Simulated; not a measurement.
Given this structure:

```xyz
2
Lattice="2.9320 0.0000 0.0000 0.0000 2.9320 0.0000 0.0000 0.0000 2.9320" Properties=species:S:1:pos:R:3 pbc="T T T"
Ta    1.4660    1.4660    1.4660
Ru    0.0000    0.0000    0.0000
```

> Describe what this structure looks like.

This is TaRu. Space group: Pm-3m (No. 221). Lattice: primitive cubic. Its structure type: caesium chloride (CsCl, B2) type. Content of the cell: 1 Ta, 1 Ru (Z = 1). Each Ta has eight Ru in a cubic arrangement at 2.54 Å. Ru is coordinated by eight Ta in a cubic arrangement at 2.54 Å. Some metal-metal contacts may not be counted. The bonds build a three-dimensional framework.

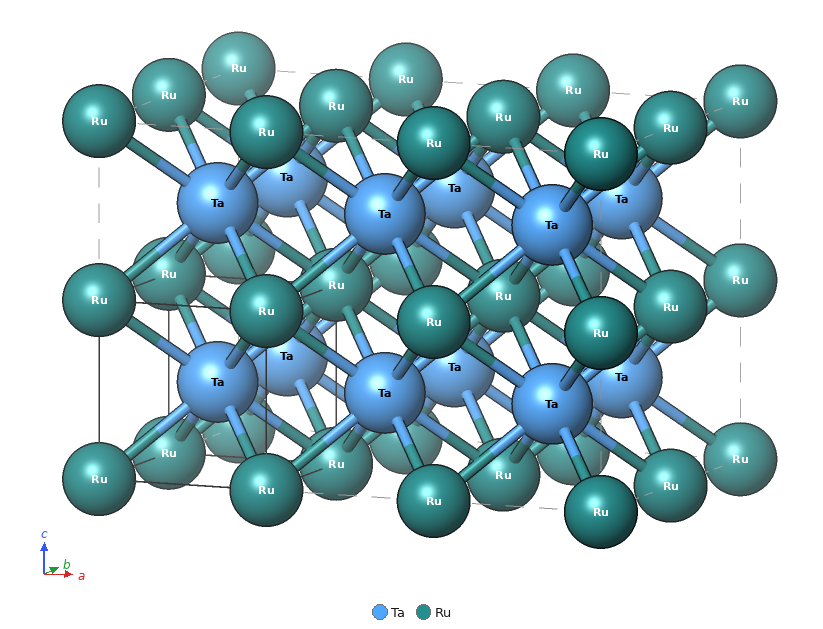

Structure drawing (ball-and-stick), viewed slightly off an axis. The picture spans 3×2×2 cells, one conventional unit cell being drawn with solid lines. Colours: tantalum blue, ruthenium teal.

The model was built from a structure as deposited in the Crystallography Open Database. The cell was then strained or its atoms displaced on purpose. It was run through an electronic-structure code as a DFT input.

At this level of theory the cell isn't at rest (compressed, at 78 GPa), so its distances can differ from those at equilibrium, the more so the softer the solid.

The LDA single point behind this (2 atoms in its input) took 3.3 s (wall time) on one thread (processor not recorded). The program was a development build.
